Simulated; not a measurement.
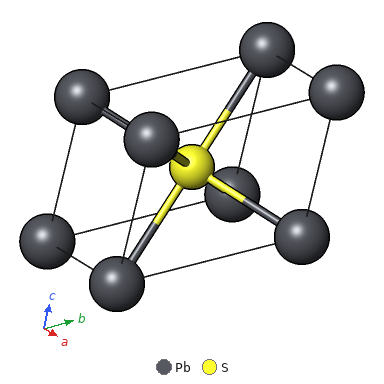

System: PbS, space group Fm-3m (No. 225). The picture shows the cell.

Starting cell:
```yaml
crystal:
  lattice:
    - [0.00000, 2.96500, 2.96500]
    - [2.96500, 0.00000, 2.96500]
    - [2.96500, 2.96500, 0.00000]
  atoms:
    - { symbol: Pb, position: [0.00000, 0.00000, 0.00000] }
    - { symbol: S, position: [0.50000, 0.50000, 0.50000] }
```

Calculation: all atoms of one element of a crystal moved along a line, all else fixed, by plane-wave density functional theory with PAW datasets, free energies less that of the undisturbed cell, pressure positive in compression; scalar-relativistic. Level: PBEsol, no spin polarisation.

```csv
setting,value
wave cutoff,420 eV
k mesh,10×10×10
occupations,Gaussian
smearing width,0.03 eV
k shift,"(0, 0, 0) (mesh steps)"
start,as given
moved element,S
direction,"(0.5774, 0.5774, 0.5774) (Cartesian unit vector)"
```

Predict the energy change, force along the direction (sum over moved atoms) and pressure against displacement. The displacement takes the values −0.100, −0.050, 0.000, 0.075 Å.

The energy change is 0.0020 eV/cell at displacement −0.100 Å and 0.0010 eV/cell at 0.075 Å; the lowest computed point is at displacement 0.000 Å (0.0000 eV/cell). The force along the direction (sum over moved atoms) falls from 0.0466 eV/Å at displacement −0.100 Å to −0.0310 eV/Å at 0.075 Å, and changes sign near 0.000 Å. The pressure goes from −0.654 GPa at displacement −0.100 Å to −0.718 GPa at 0.075 Å, not monotonically, with a low of −0.797 GPa at 0.000 Å.

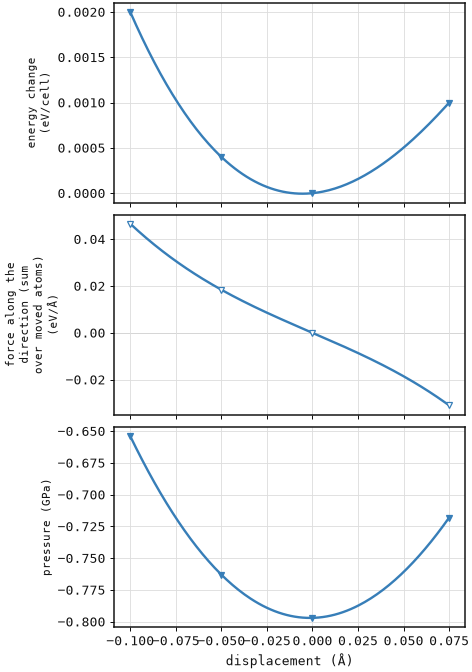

Caveats: reference crystal is not relaxed.

Timing: 4 of the runs behind this (PBEsol single point; inputs of 2 atoms) took 2.3 to 9.1 s of wall time each, on one thread (processor not recorded). The program was a development build.
